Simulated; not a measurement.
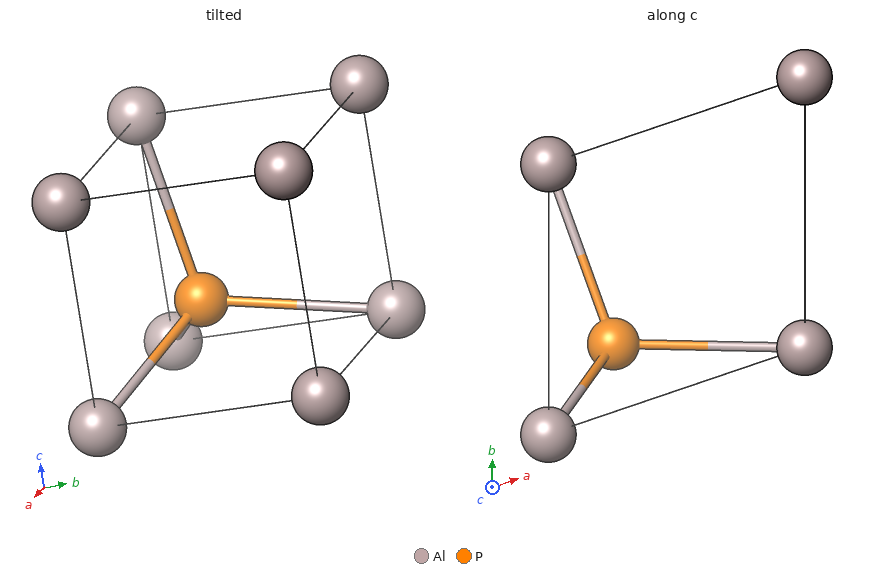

Drawn in the ball-and-stick manner and seen slightly off an axis and along the c axis. The frame is the simulation cell; atoms at its boundary are shown with their periodic copies.

Input deck:
```yaml
crystal:
  lattice:
    - [-0.0367060946, 2.7392607939, 2.7392607939]
    - [2.7392607939, -0.0367060946, 2.7392607939]
    - [2.7025546992, 2.7025546992, 0.0]
  atoms:
    - { symbol: Al, position: [-0.0019191001, -0.0019191001, 0.0019191001] }
    - { symbol: P, position: [0.2519191001, 0.2519191001, 0.2480808999] }
kpoints:
  mp_grid: { grid: [4, 4, 4] }
hamiltonian:
  xc: pbe
scf:
  occupations: { method: fixed }
gw:
  n_empty_bands: 171
  ecut_chi: 150
  qp_bands: [v2, c2]
  qp_kpoints: band_edges
  screening: { model: contour_deformation }
```
Run as:
```sh
dft run input.yaml --threads 4 --pin off --max-ram 4608MiB --backend cpu --events-out ev --progress --plain --runs-dir out
```

All computed values are from the program, G0W0 on PBE, plane waves, PAW. Settings: a cutoff energy of 420 eV, k-points on a 4×4×4 grid, no spin polarisation.

Classify it as metallic or gapped, with the value.

A semiconductor with a GW gap of 2.16 eV on the k-mesh; by the Kohn–Sham levels that the GW step starts from, with a gap of 1.43 eV, indirect; the smallest direct gap is 3.06 eV.

Starting structure: a structure based on an entry of the Crystallography Open Database. Earlier steps of the study may have refined or changed the cell and positions. The program was used for an electronic-structure calculation on it.

Timing: the run behind this (2 atoms in its input) needed 19 s (wall time) on 4 threads of Intel Xeon Platinum 8488C (Sapphire Rapids), with a peak memory of 0.66 GiB. The host was shared with other jobs. The program was a development build.
